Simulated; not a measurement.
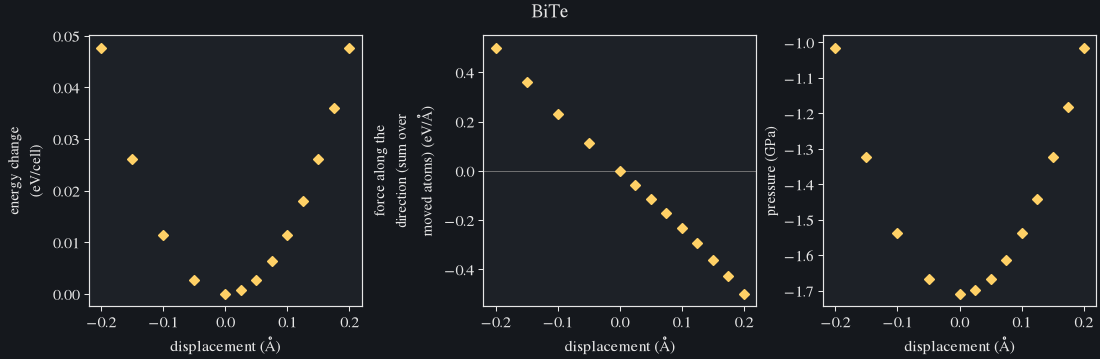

Energy change, force along the direction (sum over moved atoms) and pressure against displacement for BiTe, space group Fm-3m (No. 225).

The points at displacement −0.15, −0.05, 0.1 and 0.2 follow from computed ones by symmetry.

The energy rises on both sides of the starting structure, which is therefore the lowest of these points. The energy change is 0.0477 eV/cell at displacement −0.200 Å and 0.0477 eV/cell at 0.200 Å; the lowest computed point is at displacement 0.000 Å (0.0000 eV/cell). The force along the direction (sum over moved atoms) falls from 0.50 eV/Å at displacement −0.200 Å to −0.50 eV/Å at 0.200 Å, and changes sign near 0.000 Å. The pressure goes from −1.015 GPa at displacement −0.200 Å to −1.015 GPa at 0.200 Å, not monotonically, with a low of −1.709 GPa at 0.000 Å. The harmonic force constant k (E = k x²/2 near the start) is 2.25 eV/Å².

How it was computed, with an electronic-structure code: all atoms of one element of a crystal moved along a line, all else fixed, by plane-wave density functional theory with PAW datasets, free energies less that of the undisturbed cell, pressure positive in compression; scalar-relativistic. Level: PBEsol, no spin polarisation.

- wave cutoff: 420 eV
- k mesh: 14×14×14
- occupations: Gaussian
- smearing width: 0.15 eV
- k shift: (0, 0, 0) (mesh steps)
- start: as given
- moved element: Bi
- direction: (0, 0, −1) (Cartesian unit vector)

Starting cell:
```
CELL_PARAMETERS angstrom
0.00000 3.23500 3.23500
3.23500 0.00000 3.23500
3.23500 3.23500 0.00000
ATOMIC_POSITIONS crystal
Bi 0.00000 0.00000 0.00000
Te 0.50000 0.50000 0.50000
```

Limits of the calculation: reference crystal is not relaxed.

Time and hardware: 9 of the runs behind this (PBEsol single point; inputs of 2 atoms) took 4.4 to 78 s of wall time each (median 55 s), on one thread of Intel Xeon 6975P-C (Granite Rapids) or Intel Xeon at 2.5 GHz (Skylake/Cascade Lake). Launch command: `dft run input.yaml --threads 1 --pin off --max-ram 2560MiB --backend cpu --events-out ev --progress --plain --runs-dir out`. The hosts were shared, and the program was a development build.
